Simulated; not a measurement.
Cell and atoms:

```
CELL_PARAMETERS angstrom
5.95062 0.00000 0.00000
0.00000 5.95062 0.00000
0.00000 0.00000 26.06948
ATOMIC_POSITIONS crystal
Mg 0.25000 0.25000 0.33778
Mg 0.25000 0.75000 0.33778
Mg 0.75000 0.25000 0.33778
Mg 0.75000 0.75000 0.33778
O 0.50000 0.50000 0.33778
O 0.50000 0.00000 0.33778
O 0.00000 0.50000 0.33778
O 0.00000 0.00000 0.33778
Mg 0.50000 0.50000 0.41848
Mg 0.50000 0.00000 0.41848
Mg 0.00000 0.50000 0.41848
Mg 0.00000 0.00000 0.41848
O 0.75000 0.75000 0.41848
O 0.75000 0.25000 0.41848
O 0.25000 0.75000 0.41848
O 0.25000 0.25000 0.41848
Mg 0.75094 0.75008 0.49849
Mg 0.74999 0.24999 0.49995
Mg 0.24949 0.74993 0.49992
Mg 0.24938 0.25004 0.49918
O 0.99905 0.99929 0.49966
O 0.99900 0.50073 0.49967
O 0.50085 0.99892 0.49942
O 0.50095 0.50109 0.49937
Mg 0.00608 0.00703 0.58164
Mg 0.00552 0.49342 0.58190
Mg 0.49361 0.00492 0.58054
Mg 0.49362 0.49472 0.58022
O 0.25027 0.25009 0.58116
O 0.25152 0.74963 0.57988
O 0.74701 0.25011 0.57997
O 0.74805 0.75024 0.58165
B 0.78205 0.75341 0.64050
H 0.89674 0.91785 0.65360
H 0.88333 0.58196 0.65460
H 0.59883 0.76305 0.66222
```

**Summarise the structure in words.**

The solid is Mg16BH3O16. Counting shared atoms by their share gives 16 Mg, 1 B, 3 H, 16 O, or 36 atoms. The neighbours of B are three H and one O in a distorted tetrahedral arrangement (1.23 to 1.24 Å to H, 1.55 Å to O). The bonds build Mg16BH3O16 layers parallel to (001).

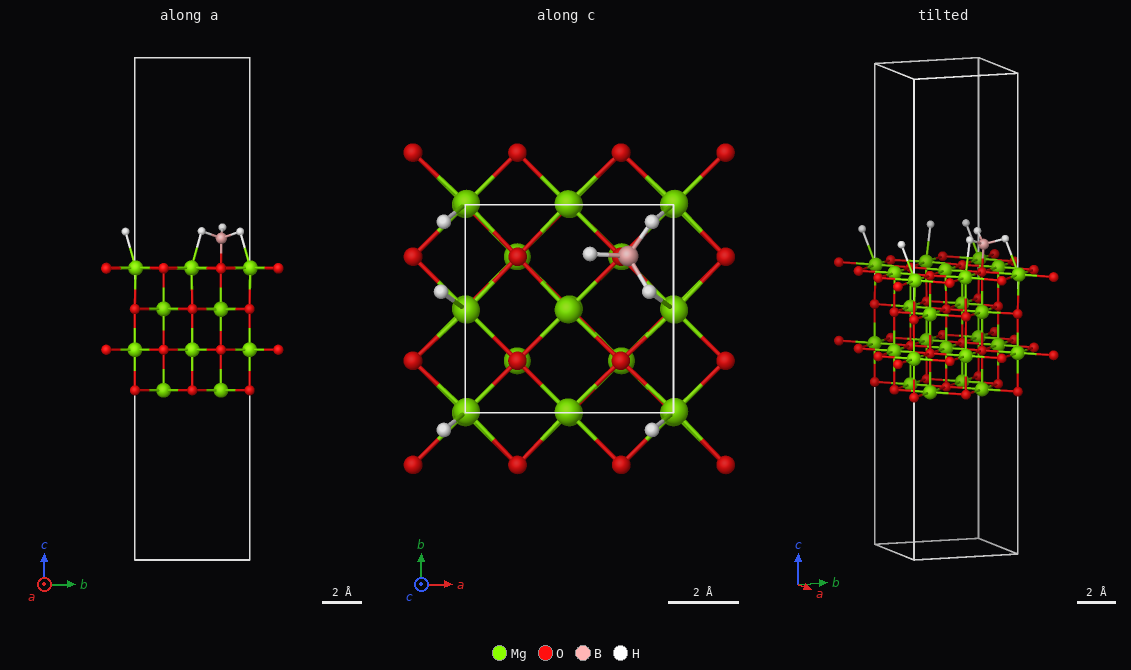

The crystal in a ball-and-stick representation, seen along the a axis, along the c axis and slightly off an axis. The parallelepiped is the simulation cell. Some atoms of the next cells are drawn as well. Colours: magnesium green, boron pink, hydrogen white, oxygen red.

It goes back to a measured structure from the Crystallography Open Database, from which, or from its relaxed cell, a slab was cut and an adsorbate added. The atoms were relaxed in a fixed cell with DFT PBE+D3(BJ), scalar-relativistic, plane waves, PAW, but for 16 held in place.

The PBE+D3(BJ) relaxation behind this (36 atoms in its input) needed 23 min on 4 threads of Arm Neoverse V1, with a peak memory of 3 GiB. Launch command: `dft run input.yaml --threads 4 --pin off --max-ram 10240MiB --backend cpu --events-out ev --progress --plain --runs-dir out`. The host was shared, so the time is rough. The program was a development build.
